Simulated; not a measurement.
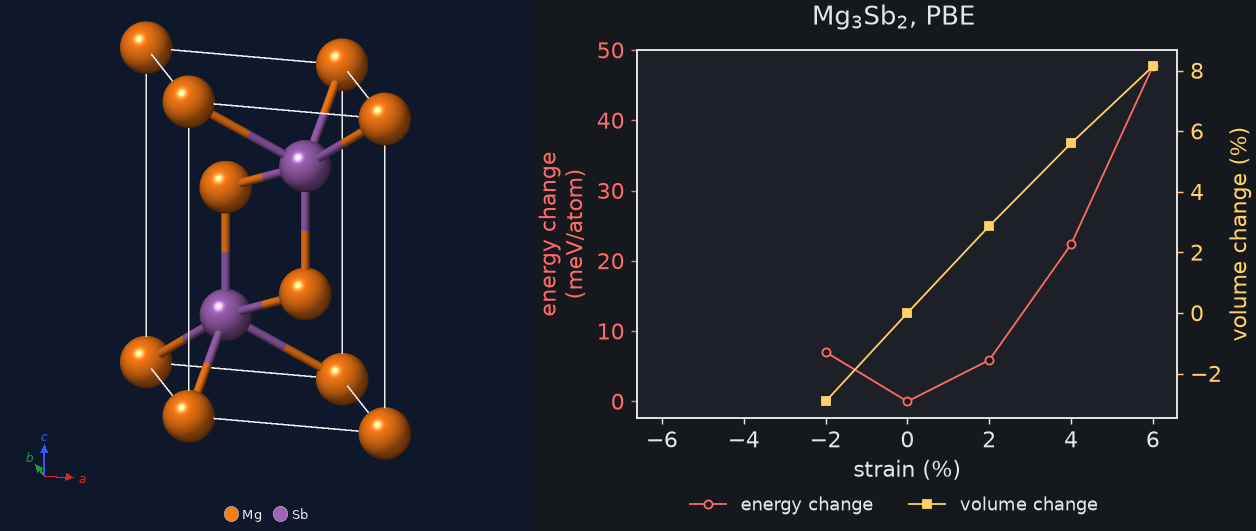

The figure shows the energy change and volume change against strain for Mg₃Sb₂, space group P-3m1 (No. 164). The cell is drawn beside the plot.

Cell as given: a = 4.594 Å, b = 4.594 Å, c = 7.274 Å, α = 90.00°, β = 90.00°, γ = 120.00°; 5 atoms.

Calculation: energy, stress and cell of a relaxed crystal along a series of strains, atoms and what the cell freedom names relaxed within the symmetry; plane waves with PAW datasets, Γ-centred k mesh; energies extrapolated to zero smearing. Level: PBE, no spin polarisation.

- wave cutoff: 420 eV
- k mesh: 12×12×6
- occupations: Gaussian
- smearing width: 0.01 eV
- strain kind: biaxial in the ab plane
- cell freedom: length and tilt of c free

The points at strain −6 % and −4 % are left out of the plot. What values does the calculation give there?

| strain (%) | energy change (meV/atom) | volume change (%) |
| --- | --- | --- |
| −6 | 68.30 | −8.67 |
| −4 | 29.10 | −5.81 |

Limits of the calculation: a crossing between the sampled k points may be missed; narrow smearing for a metal.

Wall-clock times with 5 atoms in the input: PBE single point, 29 s on one thread of Arm Neoverse V1; PBE cell relaxation (6 runs), 60 to 77 s each on one thread of Intel Xeon Platinum 8488C (Sapphire Rapids). This isn't a like-for-like benchmark. The hosts were shared, and the program was a development build.
